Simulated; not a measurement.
The compound is Ta2C (space group P-3m1, No. 164), taken as the geometry relaxed with DFT PBE, scalar-relativistic, plane waves, PAW.

```cif
data_structure
_symmetry_space_group_name_H-M 'P 1'
_symmetry_Int_Tables_number 1
_cell_length_a 3.1217
_cell_length_b 3.1217
_cell_length_c 4.9621
_cell_angle_alpha 90.000
_cell_angle_beta 90.000
_cell_angle_gamma 120.000
_cell_volume 41.88
loop_
_atom_site_label
_atom_site_type_symbol
_atom_site_fract_x
_atom_site_fract_y
_atom_site_fract_z
_atom_site_occupancy
Ta1 Ta 0.33333 0.66667 0.25274 1
Ta2 Ta 0.66667 0.33333 0.74726 1
C1 C 0.00000 0.00000 0.00000 1
```

Describe the stacking along c, with columns A (0, 0), B (1/3, 2/3), C (2/3, 1/3) of the hexagonal mesh.

C(A) – Ta(B) – Ta(C) (three layers in 4.96 Å).

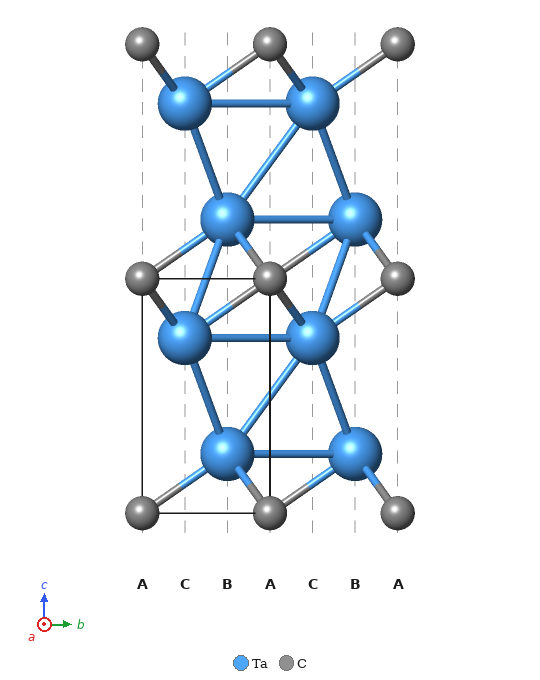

The picture looks along a close-packed row of the hexagonal mesh; c points upwards. The dashed lines mark the three columns A (0, 0), B (1/3, 2/3) and C (2/3, 1/3). The sequence starts with the first layer at or above the cell's origin.

The PBE cell relaxation behind this (3 atoms in its input) took 33 s of wall time on one thread of AMD EPYC 9R45 (Zen 5), with a peak memory of 0.56 GiB. Command: `dft run input.yaml --threads 1 --pin off --max-ram 2048MiB --backend cpu --events-out ev --progress --plain --runs-dir out`. The host was shared with other jobs. The program was a development build.
